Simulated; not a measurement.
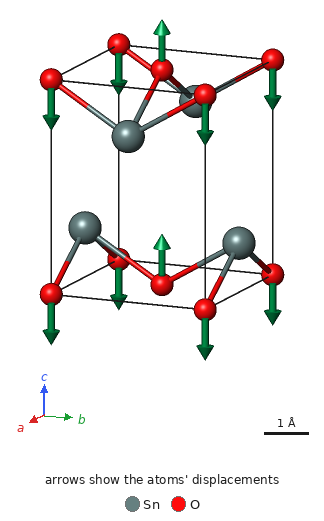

One vibrational mode of solid SnO at the zone centre. Displacements are drawn as green arrows; their common scale and sign are arbitrary. A ball-and-stick model of the cell of the calculation, seen slightly off an axis.

These are results of DFT PBE, scalar-relativistic, plane waves, PAW, not measurements. (plane-wave cutoff 420 eV; k-point mesh 10 × 10 × 8; occupations fixed; no spin polarisation)

Frequencies are those without the non-analytic (LO–TO) term.

> What mode is this, and where does it lie in the spectrum?

This is the B₁g mode at 326 cm⁻¹, optical level 4 of 6, counted from below, Raman-active by symmetry. The Sn atoms stay at rest; all motion is along c; atoms of one kind move against one another, with no net shift of their sublattice.

Limits of the set-up: without a dispersion correction the spacing of layers or molecules that only dispersion holds together is unreliable.

Cost: the PBE phonon run behind this took 23 min of wall time on one thread of AMD EPYC 7R43 (Zen 3), with a peak memory of 2.1 GiB. The host was shared with other jobs. The program was a development build.
